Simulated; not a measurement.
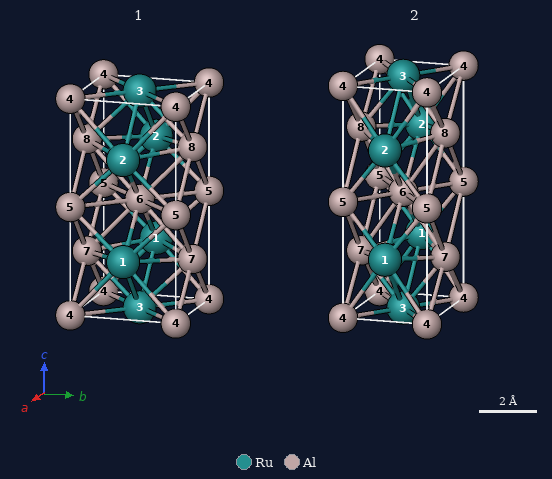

Two geometries of a crystal of Al$_{5}$Ru$_{3}$ (a generated structure, set up in Pmmm) (coarse preliminary run), drawn at one scale. One is the start of a relaxation, the other its converged end. Style: ball-and-stick. Shown: the cell of the calculation, slightly off an axis.

All numbers below come from an electronic-structure code, DFT PBEsol, scalar-relativistic, plane waves, PAW. Set-up: plane-wave cutoff 420 eV; k-point mesh 6 × 6 × 4; occupations gaussian; smearing width 0.1 eV; no spin polarisation; cell and atoms relaxed; force threshold 0.05 eV/Å; at most 60 steps.

Q: Which of the two is the end point?

A: Structure 2 is the relaxed one. Case: Ti → Ru on all its sites, cell and atoms relaxed. The energy falls by 212 meV per atom in 6 accepted moves (8 points after the start). Largest force component: 0.81 eV/Å at the start, 0.028 eV/Å at the end. The pressure goes from −7.19 to 0.07 GPa. The line search rejected the trial step at point 6 of the run, counted from 0. At 1 point the geometry stayed and the basis and grid were re-selected for the new cell (energy shift of 1.7 meV per atom at most each time). The largest moves relative to the cell, 0.071 Å, are those of Al7 and Al8. Al8 goes along +c. Largest moves by element: Al 0.071 Å, Ru 0.002 Å. The volume changes by −6.1 %, with a 3.784 → 4.167 Å (+10.1 %), b 3.897 → 3.104 Å (−20.3 %), c 7.841 → 8.392 Å (+7.0 %). Some distances before and after: Al5–Al7 2.771 → 3.058 Å, Ru1–Ru3 2.808 → 3.044 Å, Ru1–Al6 2.643 → 2.873 Å, Ru3–Al7 2.718 → 2.498 Å. The space group stays Pmmm (No. 47).

The PBEsol cell relaxation behind this (8 atoms in its input) took 68 s on 2 threads of Arm Neoverse V1, with a peak memory of 0.49 GiB. Launch command: `dft run input.yaml --threads 2 --pin off --max-ram 5120MiB --backend cpu --events-out ev --progress --plain --runs-dir out`. The host was shared, and the program was a development build.
